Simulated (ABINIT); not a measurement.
# Bi (C2/m) in ABINIT: reference runs

Reference runs on Bi: the cell as given and a disturbed copy.

Program: ABINIT 10.8.3 (patched build). These are calculated values, not measurements. Logs are shortened: lines on timing, memory, paths and dates and some standing lists are left out, and cuts for length are marked. The log counts tension as positive stress, the text compression.

**1. The structure**

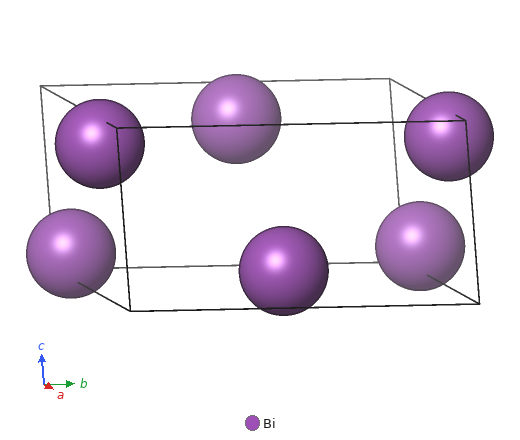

The structure, seen slightly off an axis (bismuth purple).

This isn't the form of Bi at room conditions, which is rhombohedral.

**2. Single point, PBE**

Contents of run.abi:

```
# Pseudopotentials
pp_dirpath "./"
pseudos "Bi.GGA_PBE-JTH.xml"

# Structure
acell 3*1.0 Angstrom
rprim
     3.4885980000    -3.1325780000     0.0000000000
     3.4885980000     3.1325780000     0.0000000000
    -1.2602350000     0.0000000000     3.1135500000
ntypat 1
znucl 83
natom 2
typat 1 1
xcart
     7.8872470435     0.0000000000     5.0446271515
     2.9162435117     0.0000000000     0.8391296238
chkprim 0
chksymtnons 0
tolsym 1.0e-6

# Plane-wave basis
ecut 22.0
pawecutdg 44.0

# k points
kptopt 1
ngkpt 6 6 9
nshiftk 1
shiftk 0.0 0.0 0.0

# Exchange and correlation
ixc 11

# Bands and occupations
nband 19
occopt 3
tsmear 0.00183747

# SCF cycle
nstep 100
tolvrs 1.0e-9

# Output
iomode 3
prtwf 0
prteig 0
prtebands 0
prtden 1
prtvha 1
prtvclmb 1
prtpot 1
```

Potentials or basis: JTH PAW PBE v2.0.

Started as:

```sh
$ abinit run.abi > log 2>&1
```

run.abo:

```text
.Version 10.8.3 of ABINIT
 Symmetries : space group C2/m (# 12); Bravais mC (1-face-center monocl.)
================================================================================
 Values of the parameters that define the memory need of the present run
     intxc =       0    ionmov =       0      iscf =      17    lmnmax =      18
     lnmax =       6     mgfft =      40  mpssoang =       3    mqgrid =    3001
     natom =       2  nloc_mem =       2    nspden =       1   nspinor =       1
    nsppol =       1      nsym =       4    n1xccc =       1    ntypat =       1
    occopt =       3   xclevel =       2
       mpw =        2279          nfft =       48000          nkpt =          97
 PAW method is used; the additional fine FFT grid is defined by:
   mgfftf=        54    nfftf =    116640
================================================================================
================================================================================

--------------------------------------------------------------------------------
------------- Echo of variables that govern the present computation ------------
--------------------------------------------------------------------------------
 -outvars: echo values of preprocessed input variables --------
            acell      1.8897261259E+00  1.8897261259E+00  1.8897261259E+00 Bohr
              amu      2.08980370E+02
          chkprim           0
      chksymtnons           0
             ecut      2.20000000E+01 Hartree
                       outvar_i_n : Printing only first  50 k-points.
              ixc          11
                       outvar_i_n : Printing only first  50 k-points.
         kptrlatt        6    0    0      0    6    0      0    0    9
          kptrlen      5.31614922E+01
            natom           2
            nband          19
            ngfft          40      40      30
          ngfftdg          54      54      40
             nkpt          97
            nstep         100
             nsym           4
           ntypat           1
                       prtocc : prtvol=0, do not print more k-points.
           occopt           3
        pawecutdg      4.40000000E+01 Hartree
         pawxcdev           0
        prtebands           0
           prteig           0
           prtpot           1
         prtvclmb           1
           prtvha           1
            prtwf           0
            rprim      3.4885980000E+00 -3.1325780000E+00  0.0000000000E+00
                       3.4885980000E+00  3.1325780000E+00  0.0000000000E+00
                      -1.2602350000E+00  0.0000000000E+00  3.1135500000E+00
          spgroup          12
           tolsym      1.00000000E-06
           tolvrs      1.00000000E-09
           tsmear      1.83747000E-03 Hartree
            typat      1  1
           useylm           1
                       outvars : Printing only first  50 k-points.
           xangst      4.1737513894E+00 -2.5291344767E-17  2.6695017243E+00
                       1.5432096068E+00 -1.7005555249E-17  4.4404827361E-01
            xcart      7.8872470435E+00 -4.7793714965E-17  5.0446271515E+00
                       2.9162435117E+00 -3.2135842040E-17  8.3912962380E-01
             xred      7.5306099949E-01  7.5306099949E-01  8.5738199941E-01
                       2.4693899984E-01  2.4693899984E-01  1.4261799991E-01
            znucl       83.00000

================================================================================

 chkinp: Checking input parameters for consistency.

================================================================================
== DATASET  1 ==================================================================

--- !DatasetInfo
iteration_state: {dtset: 1, }
dimensions: {natom: 2, nkpt: 97, mband: 19, nsppol: 1, nspinor: 1, nspden: 1, mpw: 2279, }
cutoff_energies: {ecut:  22.0, pawecutdg:  44.0, }
electrons: {nelect:   3.00000000E+01, charge:   0.00000000E+00, occopt:   3.00000000E+00, tsmear:   1.83747000E-03, }
meta: {optdriver: 0, ionmov: 0, optcell: 0, iscf: 17, paral_kgb: 0, }
...

 Exchange-correlation functional for the present dataset will be:
  GGA: Perdew-Burke-Ernzerhof functional - ixc=11
  J.P.Perdew, K.Burke, M.Ernzerhof, PRL 77, 3865 (1996)

 Real(R)+Recip(G) space primitive vectors, cartesian coordinates (Bohr,Bohr^-1):
 R(1)=  6.5924948 -5.9197145  0.0000000  G(1)=  0.0758438 -0.0844635  0.0306984
 R(2)=  6.5924948  5.9197145  0.0000000  G(2)=  0.0758438  0.0844635  0.0306984
 R(3)= -2.3814990  0.0000000  5.8837568  G(3)=  0.0000000  0.0000000  0.1699594
 Unit cell volume ucvol=  4.5923530E+02 bohr^3
 Angles (23,13,12)=  1.06210145E+02  1.06210145E+02  8.38443507E+01 degrees

 Coarse grid specifications (used for wave-functions):

 getcut: wavevector=  0.0000  0.0000  0.0000  ngfft=  40  40  30
         ecut(hartree)=     22.000   => boxcut(ratio)=   2.13821

 Fine grid specifications (used for densities):

 getcut: wavevector=  0.0000  0.0000  0.0000  ngfft=  54  54  40
         ecut(hartree)=     44.000   => boxcut(ratio)=   2.04163

--- Pseudopotential description ------------------------------------------------
- pspini: atom type   1  psp file is ./Bi.GGA_PBE-JTH.xml
 Pseudopotential format is: paw10
 basis_size (lnmax)=  6 (lmn_size= 18), orbitals=   0   0   1   1   2   2
 Spheres core radius: rc_sph= 2.41230754
 Shapefunction is BESSEL type: shapef(r,l)=aa(1,l)*jl(q(1,l)*r)+aa(2,l)*jl(q(2,l)*r)
 Radius for shape functions =  2.20555141
 Compensation charge density is not taken into account in XC energy/potential

   1.67785748E+03                                ecore*ucvol(ha*bohr**3)
--------------------------------------------------------------------------------

[... 7 lines left out ...]

     iter   Etot(hartree)      deltaE(h)  residm     nres2
 ETOT  1  -142.18203665220    -1.422E+02 4.856E+00 2.100E+00
 ETOT  2  -144.29960449874    -2.118E+00 3.904E-01 5.477E-01
 ETOT  3  -144.30581661778    -6.212E-03 1.466E-01 1.937E-01
 ETOT  4  -144.30600541973    -1.888E-04 7.954E-02 4.525E-02
 ETOT  5  -144.30587402692     1.314E-04 1.175E-02 2.598E-03
 ETOT  6  -144.30587123477     2.792E-06 5.565E-03 3.158E-04
 ETOT  7  -144.30587209424    -8.595E-07 3.867E-03 1.133E-05
 ETOT  8  -144.30587228978    -1.955E-07 3.483E-03 7.997E-07
 ETOT  9  -144.30587231141    -2.163E-08 1.317E-03 1.465E-07
 ETOT 10  -144.30587231157    -1.592E-10 9.356E-04 3.431E-09
 ETOT 11  -144.30587231176    -1.929E-10 5.293E-04 1.034E-09
 ETOT 12  -144.30587231176    -2.927E-12 3.625E-04 2.455E-11

 At SCF step   12       nres2   =  2.46E-11 < tolvrs=  1.00E-09 =>converged.

 Cartesian components of stress tensor (hartree/bohr^3)
  sigma(1 1)= -7.13457938E-07  sigma(3 2)=  0.00000000E+00
  sigma(2 2)=  2.32431924E-05  sigma(3 1)=  8.69050852E-06
  sigma(3 3)= -2.47200332E-05  sigma(2 1)=  0.00000000E+00

--- !ResultsGS
iteration_state: {dtset: 1, }
comment   : Summary of ground state results
lattice_vectors:
- [  6.5924948,  -5.9197145,   0.0000000, ]
- [  6.5924948,   5.9197145,   0.0000000, ]
- [ -2.3814990,   0.0000000,   5.8837568, ]
lattice_lengths: [   8.86025,    8.86025,    6.34745, ]
lattice_angles: [106.210, 106.210,  83.844, ] # degrees, (23, 13, 12)
lattice_volume:   4.5923530E+02
convergence: {deltae: -2.927E-12, res2:  2.455E-11, residm:  3.625E-04, diffor: null, }
etotal    :  -1.44305872E+02
entropy   :   0.00000000E+00
fermie    :   2.47770755E-01
cartesian_stress_tensor: # hartree/bohr^3
- [ -7.13457938E-07,   0.00000000E+00,   8.69050852E-06, ]
- [  0.00000000E+00,   2.32431924E-05,   0.00000000E+00, ]
- [  8.69050852E-06,   0.00000000E+00,  -2.47200332E-05, ]
pressure_GPa:   2.1480E-02
xred      :
- [  7.5306E-01,   7.5306E-01,   8.5738E-01, Bi]
- [  2.4694E-01,   2.4694E-01,   1.4262E-01, Bi]
cartesian_forces: # hartree/bohr
- [  7.41895869E-04,   9.88261605E-21,   2.69100222E-04, ]
- [ -7.41895869E-04,  -9.88261605E-21,  -2.69100222E-04, ]
force_length_stats: {min:   7.89192251E-04, max:   7.89192251E-04, mean:   7.89192251E-04, }
...

 Integrated electronic density in atomic spheres:
 ------------------------------------------------
 Atom  Sphere_radius  Integrated_density
    1        2.41231         12.13156141
    2        2.41231         12.13156141

================================================================================

 ----iterations are completed or convergence reached----

 Mean square residual over all n,k,spin=   76.930E-08; max=  36.246E-05
 reduced coordinates (array xred) for    2 atoms
       0.753060999487      0.753060999487      0.857381999411
       0.246938999836      0.246938999836      0.142617999906
 rms dE/dt=  3.9948E-03; max dE/dt=  4.8909E-03; dE/dt below (all hartree)
    1      -0.004890944643     -0.004890944643      0.000183504017
    2       0.004890944643      0.004890944643     -0.000183504017

 cartesian coordinates (angstrom) at end:
    1      4.17375138935074    -0.00000000000000     2.66950172426529
    2      1.54320960678844    -0.00000000000000     0.44404827360732

 cartesian forces (hartree/bohr) at end:
    1      0.00074189586852     0.00000000000000     0.00026910022202
    2     -0.00074189586852    -0.00000000000000    -0.00026910022202
 frms,max,avg= 4.5564036E-04 7.4189587E-04   0.000E+00  0.000E+00  0.000E+00 h/b

 cartesian forces (eV/Angstrom) at end:
    1      0.03814981943714     0.00000000000000     0.01383768978419
    2     -0.03814981943714    -0.00000000000000    -0.01383768978419
 frms,max,avg= 2.3429969E-02 3.8149819E-02   0.000E+00  0.000E+00  0.000E+00 e/A
 length scales=  1.889726125908  1.889726125908  1.889726125908 bohr
              =  1.000000000000  1.000000000000  1.000000000000 angstroms
 Fermi (or HOMO) energy (hartree) =   0.24777   Average Vxc (hartree)=  -0.33401
 Eigenvalues (hartree) for nkpt=  97  k points:
 kpt#   1, nband= 19, wtk=  0.00309, kpt=  0.0000  0.0000  0.0000 (reduced coord)
  -0.59603   -0.59497   -0.59336   -0.59260   -0.58956   -0.58868   -0.58814   -0.58774
  -0.58663   -0.58323   -0.23343   -0.08936    0.13517    0.14547    0.35051    0.36022
   0.38482    0.39865    0.40453
      occupation numbers for kpt#   1
   2.00000    2.00000    2.00000    2.00000    2.00000    2.00000    2.00000    2.00000
   2.00000    2.00000    2.00000    2.00000    2.00000    2.00000    0.00000    0.00000
   0.00000    0.00000    0.00000
 prteigrs : prtvol=0 or 1, do not print more k-points.

--- !EnergyTerms
iteration_state     : {dtset: 1, }
comment             : Components of total free energy in Hartree
kinetic             :  9.33996154862686E+00
hartree             :  3.80718531950217E+01
xc                  : -5.06174461544762E+00
Ewald energy        : -1.04978722310200E+02
psp_core            :  3.65358996121972E+00
local_psp           : -1.25109286248114E+02
PAW spherical_terms :  3.97787831027500E+01
internal            : -1.44305565366143E+02
'-kT*entropy'       : -3.00649536874240E-04
total_energy        : -1.44305866015680E+02
total_energy_eV     : -3.92676265771344E+03
...

--- !EnergyTermsDC
iteration_state     : {dtset: 1, }
comment             : '"Double-counting" decomposition of free energy'
band_energy         : -1.13722729935170E+01
Ewald energy        : -1.04978722310200E+02
psp_core            :  3.65358996121972E+00
xc_dc               : -3.74429875856676E+01
PAW spherical_terms :  5.83482126594037E+00
internal            : -1.44305571662224E+02
'-kT*entropy'       : -3.00649536874240E-04
total_energy_dc     : -1.44305872311761E+02
total_energy_dc_eV  : -3.92676282903855E+03
...

--- !EnergyTermsWithPAWCore
iteration_state     : {dtset: 1, }
comment             : 'Components of total free energy, including PAW core contributions'
Total energy        : -4.30618217166081E+04
Total energy DC     : -4.30618217229042E+04
Total energy (eV)   : -1.17177186318620E+06
Total energy DC (eV): -1.17177186335752E+06
...

 Cartesian components of stress tensor (hartree/bohr^3)
  sigma(1 1)= -7.13457938E-07  sigma(3 2)=  0.00000000E+00
  sigma(2 2)=  2.32431924E-05  sigma(3 1)=  8.69050852E-06
  sigma(3 3)= -2.47200332E-05  sigma(2 1)=  0.00000000E+00

-Cartesian components of stress tensor (GPa)         [Pressure=  2.1480E-02 GPa]
- sigma(1 1)= -2.09906572E-02  sigma(3 2)=  0.00000000E+00
- sigma(2 2)=  6.83838330E-01  sigma(3 1)=  2.55683588E-01
- sigma(3 3)= -7.27288487E-01  sigma(2 1)=  0.00000000E+00

== END DATASET(S) ==============================================================
================================================================================

 -outvars: echo values of variables after computation  --------
            acell      1.8897261259E+00  1.8897261259E+00  1.8897261259E+00 Bohr
           etotal     -1.4430587231E+02
            fcart      7.4189586852E-04  9.8826160474E-21  2.6910022202E-04
                      -7.4189586852E-04 -9.8826160474E-21 -2.6910022202E-04
            rprim      3.4885980000E+00 -3.1325780000E+00  0.0000000000E+00
                       3.4885980000E+00  3.1325780000E+00  0.0000000000E+00
                      -1.2602350000E+00  0.0000000000E+00  3.1135500000E+00
           strten     -7.1345793789E-07  2.3243192417E-05 -2.4720033221E-05
                       0.0000000000E+00  8.6905085241E-06  0.0000000000E+00
           xangst      4.1737513894E+00 -2.5291344767E-17  2.6695017243E+00
                       1.5432096068E+00 -1.7005555249E-17  4.4404827361E-01
             xred      7.5306099949E-01  7.5306099949E-01  8.5738199941E-01
                       2.4693899984E-01  2.4693899984E-01  1.4261799991E-01
 Calculation completed.
```

Run time: 1.9 min. Hardware: 1 thread of Arm Neoverse V2, shared host; peak memory 0.24 GiB.

Results:

```
Free energy                                           : -3926.7628 eV
Pressure                                              : 0.0 GPa
Largest force                                         : 0.041 eV/Å
Band gap on the k mesh                                : none (metal or under the smearing width)
Valence electrons inside the program's atomic spheres : Bi 12.13 (radii [1.2765] Å)
```

Forces on the atoms (eV/Å):
```
Bi   0.038  0.000  0.014
Bi  -0.038  0.000 -0.014
```

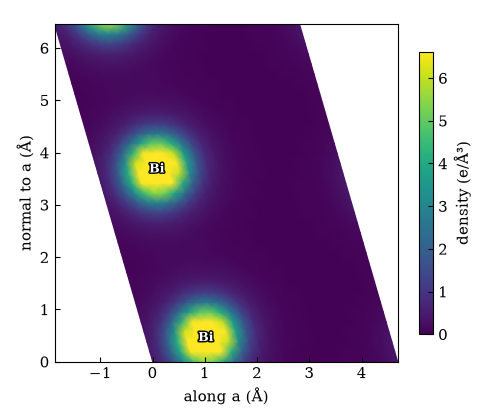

Electron density as the program wrote it (valence pseudo-density with compensation charges) in the ac plane at y = 0.247 (fractional), which holds Bi.

Caveat: spin-orbit coupling is left out, which moves the levels of the heavy elements.

[end of part 1 of 2]
